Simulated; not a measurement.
## Pt: geometry relaxation (part 1 of 2)

Pt (P6₃/mmc, 2 atoms in the cell), computed with DFT LDA, scalar-relativistic, plane waves, PAW, no spin polarisation.

The structure derives from a Materials Project entry. It belongs to a series of runs on one base structure; here: cell and atoms relaxed tightly for response. Figures and captions count atoms from 1; the log counts them from 0 in places.

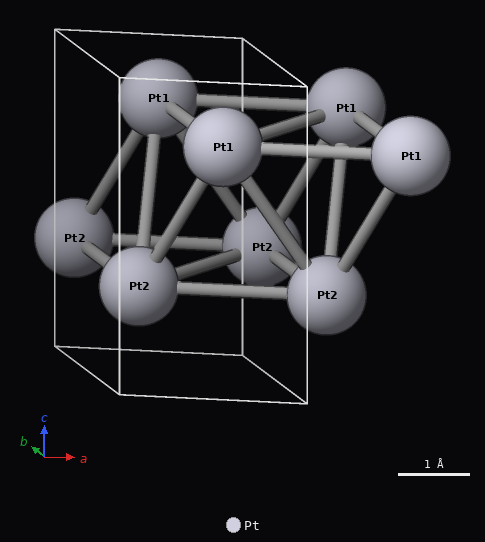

Figure 1. The input geometry (ball-and-stick view of the cell of the calculation, repeated 2 × 2 × 1, seen slightly off an axis; atoms are numbered from 1 in the order of the input). Near neighbours in the crystal (not all of them lie inside the picture): Pt has 12 Pt at 2.71 to 2.81 Å.

### Summary

```tsv
quantity	value
outcome	converged
space group (tolerance 0.01 Å)	P6₃/mmc (194)
electrons treated	36
free energy	−24489.9686 eV
Fermi energy	23.445 eV
gap on the k-point mesh	none (metallic)
pressure	0.00 GPa
final volume	29.77 Å³
largest force (length of the vector) at the end	under 0.001 eV/Å
final cell	a = 2.721 Å, b = 2.721 Å, c = 4.644 Å, α = 90.00°, β = 90.00°, γ = 120.00°
hardware	1 thread of AMD EPYC (Zen 3), 32 GiB of memory available, shared host
wall time	43 s
peak memory	0.45 GiB
```

### Remarks

Results are sensitive to the k-point mesh. Spin–orbit coupling is left out, which matters for Pt.

### Input
```yaml
crystal:
  lattice:
    - [2.7079582012, 0.0, 0.0]
    - [-1.3539791006, 2.3451605946, 0.0]
    - [0.0, 0.0, 4.6781625606]
  atoms:
    - { symbol: Pt, position: [0.6666666667, 0.3333333333, 0.75] }
    - { symbol: Pt, position: [0.3333333333, 0.6666666667, 0.25] }
basis:
  ecutwfc: 420
kpoints:
  mp_grid: { grid: [18, 18, 10] }
hamiltonian:
  xc: lda
scf:
  occupations: { method: fermi_dirac, width: 0.15 }
output:
  forces: true
  stress: true
  eigenvalues: true
relax:
  adjacent_minimum: "off"
  f_tol: 0.001
  max_steps: 60
  cell: { stress_tol: 0.01 }
```

Run as:
```bash
dft run input.yaml --threads 1 --pin off --max-ram 3072MiB --backend cpu --events-out ev --progress --plain --runs-dir out
```

### Output
```
Engine: dft, x86_64-unknown-linux-gnu
Pseudopotentials: kind: paw
Pseudopotential: Pt, paw, valence charge 18, recommended cutoff 420 eV (normal), Pt.paw
Functional definition: SPW92
  exchange = slater_x
  correlation = pw_c
Crystal: 2 atoms, lattice volume = 29.709 Å³
Basis set: ecut = 420 eV, 597 PW (Γ)
Bands: 22, of which v1, the nominal top of the filled ones, is band 18 counted from 1 (17 counted from 0)
Symmetry: 24 space group operations
Space group: P63/mmc (ITA 194), of the structure as read, at distance tolerance 3.1e-5 Å
k-points: 222 of 3240
Non-local potential: Pt, projectors of the file, l = 0: 3, l = 1: 2, l = 2: 2, l = 3: 1
PAW form: soft (Blöchl's): semilocal exchange-correlation on the pseudo side does not see the compensation charge
PAW frozen core: Pt, regenerated for the run's functional, and the local potential with it (the file was generated under x = pbe(κ = 0.804, μ = 0.2195149727645171), c = pbe(β = 0.06672455060314922))
PAW one-centre angular grid: Pt, 590 points (default); XC on 64 Gauss nodes
Initial density: superposition of atomic densities (neutral atoms: chi_scale 0, normalization atom), corrected by the library's trained network
Initial wavefunctions: pseudopotential atomic-orbital guess
Functional: x = slater, c = lda
SCF iter   1: F=—  HF=-24489.966805 eV  |F-HF|=—  |Δ(HF+E_count)|=         —  Δρ=7.76e-3  dr2=8.27e-3  ethr=1.77e-3  ⟨swp⟩=5.0  Hψ=18930  notcnv=0
preconditioner: auto → Kerker (q_TF=auto, 2.817 Å⁻¹)  [metal: Δε(μ)=0.006 eV  Ē_g=9.660 eV  σ=0.150 eV  W_gap=0.01  n_scr=10 (ndim 8)  ℏωp=30.5 eV  f_vac=0.000  D(μ)=3.07/eV (n_scr^D=36)]
SCF iter   2: F=—  HF=-24489.966876 eV  |F-HF|=—  |Δ(HF+E_count)|=   7.10e-5  Δρ=4.12e-3  dr2=2.17e-3  ethr=2.30e-5  ⟨swp⟩=2.1  Hψ=8159  notcnv=0
SCF iter   3: F=—  HF=-24489.966444 eV  |F-HF|=—  |Δ(HF+E_count)|=   4.33e-4  Δρ=3.88e-4  dr2=2.13e-5  ethr=6.04e-6  ⟨swp⟩=2.0  Hψ=6756  notcnv=0
SCF iter   4: F=—  HF=-24489.966446 eV  |F-HF|=—  |Δ(HF+E_count)|=   2.57e-6  Δρ=8.26e-5  dr2=1.43e-6  ethr=5.92e-8  ⟨swp⟩=2.5  Hψ=8419  notcnv=0
iter 5 did not close the SCF: its close was put off for the readings that it lacked (scf_convergence_deferred on its scf_iter line)
SCF iter   5: F=-24489.966446 eV  HF=-24489.966446 eV  |F-HF|=2.73e-8  |Δ(HF+E_count)|=   1.21e-7  Δρ=1.76e-5  dr2=5.95e-8  ethr=3.97e-9  ⟨swp⟩=1.1  Hψ=5332  notcnv=0
SCF iter   6: F=-24489.966446 eV  HF=-24489.966446 eV  |F-HF|=6.00e-10  |Δ(HF+E_count)|=   1.79e-8  Δρ=4.22e-6  dr2=3.09e-9  ethr=1.65e-10  ⟨swp⟩=2.1  Hψ=17214  notcnv=0
SCF 1 converged in 6 iterations: F = -24489.966446 eV  dr2 = 3.09e-9
  greatest PAW one-centre occupation: 1.000 electrons in one spin orbital (limit 2), on the Pt atom at site 1 (counted from 0), in its partial waves of l = 0
relax step   1: F+E_penalty+E_count = -24489.96644620 eV  Δ(F+E_penalty+E_count) = +0.000e0 eV  max|allowed force component| = 5.089e-17 eV/Å  Δτ_max = 0.0000 Å  P = +0.876 GPa  Ω = 29.709 Å³  (6 SCF iters, dr2 threshold 1.00e-7 eV, accepted)
Crystal: 2 atoms, lattice volume = 29.884 Å³
Basis set: ecut = 420 eV, 585 PW (Γ)
Initial density: handed on by an earlier stage of this run
Initial wavefunctions: those handed on with the density
iter 1 solved again at ethr=1.74e-6 eV; its pass at ethr=3.10e-3 eV (dr2=6.25e-4 eV) is discarded
SCF iter   1: F=—  HF=-24489.968394 eV  |F-HF|=—  |Δ(HF+E_count)|=         —  Δρ=2.74e-3  dr2=6.22e-4  ethr=1.74e-6  ⟨swp⟩=2.1  Hψ=27743  notcnv=0
preconditioner: auto → Kerker (q_TF=auto, 2.814 Å⁻¹)  [metal: Δε(μ)=0.003 eV  Ē_g=9.594 eV  σ=0.150 eV  W_gap=0.01  n_scr=10 (ndim 8)  ℏωp=30.4 eV  f_vac=0.000  D(μ)=3.23/eV (n_scr^D=36)]
SCF iter   2: F=—  HF=-24489.968240 eV  |F-HF|=—  |Δ(HF+E_count)|=   1.54e-4  Δρ=1.27e-3  dr2=1.33e-4  ethr=1.73e-6  ⟨swp⟩=1.0  Hψ=4884  notcnv=0
SCF iter   3: F=—  HF=-24489.968200 eV  |F-HF|=—  |Δ(HF+E_count)|=   3.97e-5  Δρ=1.33e-4  dr2=1.69e-6  ethr=3.68e-7  ⟨swp⟩=2.0  Hψ=8436  notcnv=0
iter 4 did not close the SCF: its close was put off for the readings that it lacked (scf_convergence_deferred on its scf_iter line)
SCF iter   4: F=-24489.968200 eV  HF=-24489.968200 eV  |F-HF|=1.79e-8  |Δ(HF+E_count)|=   2.70e-8  Δρ=1.58e-5  dr2=5.28e-8  ethr=4.70e-9  ⟨swp⟩=2.4  Hψ=8478  notcnv=0
iter 5 did not close the SCF: its close was put off for the readings that it lacked (scf_convergence_deferred on its scf_iter line)
SCF iter   5: F=-24489.968200 eV  HF=-24489.968200 eV  |F-HF|=1.87e-9  |Δ(HF+E_count)|=   1.21e-8  Δρ=3.50e-6  dr2=3.92e-9  ethr=1.47e-10  ⟨swp⟩=1.8  Hψ=6246  notcnv=0
SCF iter   6: F=-24489.968200 eV  HF=-24489.968200 eV  |F-HF|=4.00e-11  |Δ(HF+E_count)|=   1.24e-9  Δρ=7.35e-7  dr2=1.11e-10  ethr=1.09e-11  ⟨swp⟩=1.6  Hψ=13119  notcnv=0
SCF 2 converged in 6 iterations: F = -24489.968200 eV  dr2 = 1.11e-10
relax step   2: F+E_penalty+E_count = -24489.96819994 eV  Δ(F+E_penalty+E_count) = -1.754e-3 eV  max|allowed force component| = 3.701e-17 eV/Å  Δτ_max = 0.0000 Å  P = -1.108 GPa  Ω = 29.884 Å³  energy of the carried Pulay correction = -5.809e-5 eV  (6 SCF iters, dr2 threshold 2.00e-7 eV, accepted)
Crystal: 2 atoms, lattice volume = 29.742 Å³
iter 1 solved again at ethr=4.45e-8 eV; its pass at ethr=3.10e-3 eV (dr2=1.60e-5 eV) is discarded
SCF iter   1: F=—  HF=-24489.968593 eV  |F-HF|=—  |Δ(HF+E_count)|=         —  Δρ=3.38e-4  dr2=1.87e-5  ethr=4.45e-8  ⟨swp⟩=3.2  Hψ=26421  notcnv=0
preconditioner: auto → Kerker (q_TF=auto, 2.817 Å⁻¹)  [metal: Δε(μ)=0.006 eV  Ē_g=9.645 eV  σ=0.150 eV  W_gap=0.01  n_scr=10 (ndim 8)  ℏωp=30.5 eV  f_vac=0.000  D(μ)=3.20/eV (n_scr^D=36)]
SCF iter   2: F=—  HF=-24489.968590 eV  |F-HF|=—  |Δ(HF+E_count)|=   2.85e-6  Δρ=2.01e-4  dr2=6.21e-6  ethr=4.45e-8  ⟨swp⟩=1.0  Hψ=4884  notcnv=0
iter 3 did not close the SCF: its close was put off for the readings that it lacked (scf_convergence_deferred on its scf_iter line)
SCF iter   3: F=-24489.968589 eV  HF=-24489.968589 eV  |F-HF|=9.25e-9  |Δ(HF+E_count)|=   1.47e-6  Δρ=1.62e-5  dr2=5.10e-8  ethr=1.73e-8  ⟨swp⟩=2.4  Hψ=6988  notcnv=0
iter 4 did not close the SCF: its close was put off for the readings that it lacked (scf_convergence_deferred on its scf_iter line)
SCF iter   4: F=-24489.968589 eV  HF=-24489.968589 eV  |F-HF|=8.04e-10  |Δ(HF+E_count)|=  1.67e-10  Δρ=6.14e-6  dr2=6.25e-9  ethr=1.42e-10  ⟨swp⟩=2.2  Hψ=8413  notcnv=0
iter 5 did not close the SCF: its close was put off for the readings that it lacked (scf_convergence_deferred on its scf_iter line)
SCF iter   5: F=-24489.968589 eV  HF=-24489.968589 eV  |F-HF|=4.37e-11  |Δ(HF+E_count)|=  4.37e-11  Δρ=1.02e-6  dr2=1.88e-10  ethr=1.74e-11  ⟨swp⟩=2.6  Hψ=7589  notcnv=0
SCF iter   6: F=-24489.968589 eV  HF=-24489.968589 eV  |F-HF|=7.28e-12  |Δ(HF+E_count)|=  2.91e-11  Δρ=2.29e-7  dr2=1.09e-11  ethr=1.00e-12  ⟨swp⟩=1.0  Hψ=11073  notcnv=0
SCF 3 converged in 6 iterations: F = -24489.968589 eV  dr2 = 1.09e-11
relax step   3: F+E_penalty+E_count = -24489.96858869 eV  Δ(F+E_penalty+E_count) = -3.888e-4 eV  max|allowed force component| = 1.295e-16 eV/Å  Δτ_max = 0.0000 Å  P = +0.291 GPa  Ω = 29.742 Å³  energy of the carried Pulay correction = -1.628e-5 eV  (6 SCF iters, dr2 threshold 2.00e-7 eV, accepted)
Crystal: 2 atoms, lattice volume = 29.773 Å³
iter 1 solved again at ethr=4.14e-8 eV; its pass at ethr=3.10e-3 eV (dr2=1.49e-5 eV) is discarded
SCF iter   1: F=—  HF=-24489.968629 eV  |F-HF|=—  |Δ(HF+E_count)|=         —  Δρ=2.48e-4  dr2=5.33e-6  ethr=4.14e-8  ⟨swp⟩=2.8  Hψ=23683  notcnv=0
preconditioner: auto → Kerker (q_TF=auto, 2.816 Å⁻¹)  [metal: Δε(μ)=0.005 eV  Ē_g=9.636 eV  σ=0.150 eV  W_gap=0.01  n_scr=10 (ndim 8)  ℏωp=30.4 eV  f_vac=0.000  D(μ)=3.19/eV (n_scr^D=36)]
SCF iter   2: F=—  HF=-24489.968627 eV  |F-HF|=—  |Δ(HF+E_count)|=   1.29e-6  Δρ=1.18e-4  dr2=1.24e-6  ethr=1.48e-8  ⟨swp⟩=1.0  Hψ=4884  notcnv=0
iter 3 did not close the SCF: its close was put off for the readings that it lacked (scf_convergence_deferred on its scf_iter line)
SCF iter   3: F=-24489.968627 eV  HF=-24489.968627 eV  |F-HF|=6.19e-9  |Δ(HF+E_count)|=   3.80e-7  Δρ=1.36e-5  dr2=2.61e-8  ethr=3.44e-9  ⟨swp⟩=1.9  Hψ=6813  notcnv=0
iter 4 did not close the SCF: its close was put off for the readings that it lacked (scf_convergence_deferred on its scf_iter line)
SCF iter   4: F=-24489.968627 eV  HF=-24489.968627 eV  |F-HF|=2.15e-10  |Δ(HF+E_count)|=   3.58e-9  Δρ=1.81e-6  dr2=5.84e-10  ethr=7.25e-11  ⟨swp⟩=2.5  Hψ=7560  notcnv=0
iter 5 did not close the SCF: its close was put off for the readings that it lacked (scf_convergence_deferred on its scf_iter line)
SCF iter   5: F=-24489.968627 eV  HF=-24489.968627 eV  |F-HF|=1.46e-11  |Δ(HF+E_count)|=  1.13e-10  Δρ=4.52e-7  dr2=4.13e-11  ethr=1.62e-12  ⟨swp⟩=2.4  Hψ=8595  notcnv=0
SCF iter   6: F=-24489.968627 eV  HF=-24489.968627 eV  |F-HF|=0.00e0  |Δ(HF+E_count)|=  7.28e-12  Δρ=8.47e-8  dr2=1.22e-12  ethr=1.00e-12  ⟨swp⟩=1.0  Hψ=10656  notcnv=0
SCF 4 converged in 6 iterations: F = -24489.968627 eV  dr2 = 1.22e-12
relax step   4: F+E_penalty+E_count = -24489.96862690 eV  Δ(F+E_penalty+E_count) = -3.821e-5 eV  max|allowed force component| = 7.864e-17 eV/Å  Δτ_max = 0.0000 Å  P = -0.002 GPa  Ω = 29.773 Å³  energy of the carried Pulay correction = -2.489e-5 eV  (6 SCF iters, dr2 threshold 2.00e-7 eV, accepted)
Initial wavefunctions: pseudopotential atomic-orbital guess (no wavefunctions were taken with the density)
iter 1 solved again at ethr=8.82e-9 eV; its pass at ethr=3.10e-3 eV (dr2=3.17e-6 eV) is discarded
```
